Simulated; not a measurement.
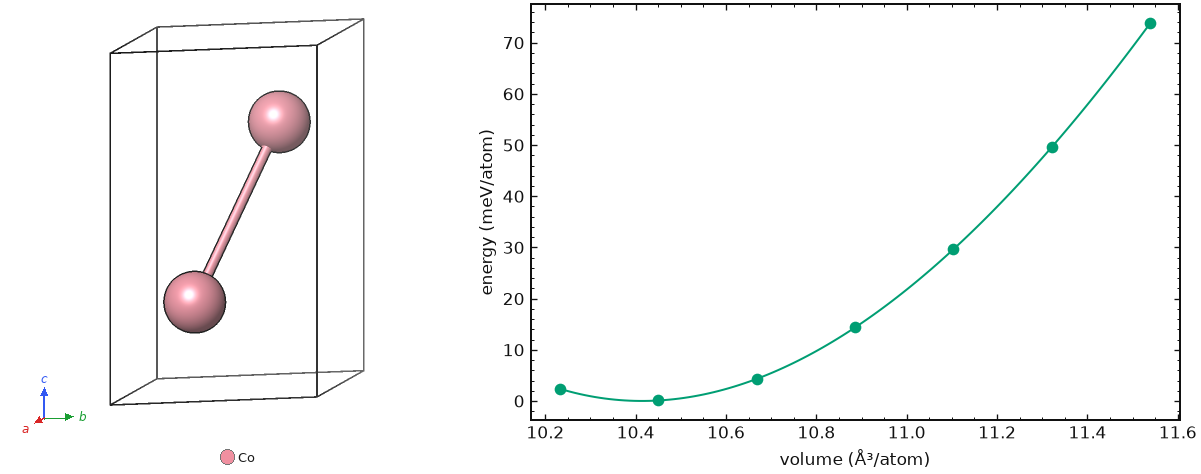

Plotted: energy against volume for Co, space group P-3m1 (No. 164). The conventional cell is drawn beside the plot.

Cell as given: a = 2.487 Å, b = 2.487 Å, c = 4.063 Å, α = 90.00°, β = 90.00°, γ = 120.00°; 2 atoms.

Method: all-electron LAPW DFT, collinear spins; energies at scaled volumes of the given cell, shape and fractions fixed, counted from the fit's minimum, third-order Birch-Murnaghan fit. Level: PBEsol, collinear spin.

| setting | value |
| --- | --- |
| k mesh | 12×12×7 |
| occupations | Fermi–Dirac |
| smearing width | 0.05 eV |
| potentials | all electron LAPW, scalar relativistic |
| program settings | basis error eV/atom 0.001 |

This calculation gives: equilibrium volume 10.41 Å³/atom and bulk modulus 233 GPa.

Now the level changes from PBEsol to r2SCAN. What happens?

The equilibrium volume rises from 10.41 to 10.73 Å³/atom (+3.1 %) and the bulk modulus falls from 233 to 226 GPa (−3.0 %).

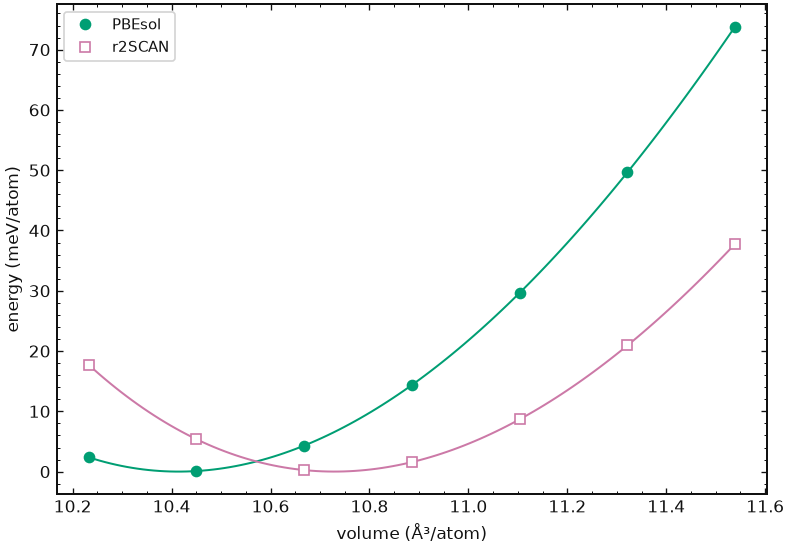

The two results together.

For both, limits of the calculation: the atomic fractions, and in a volume scan the shape, are frozen while scaling, which makes layered, chain and framework solids too stiff.

V0 and the bulk modulus come from third-order Birch–Murnaghan fits.

Wall time of the runs with 2 atoms in the input: PBEsol equation of state, 4.1 min; r2SCAN equation of state, 9.8 min. They ran on 2 threads of Intel Xeon Platinum 8375C (Ice Lake). The times give a sense of scale, and aren't a controlled comparison. The hosts were shared, and the program was a development build.
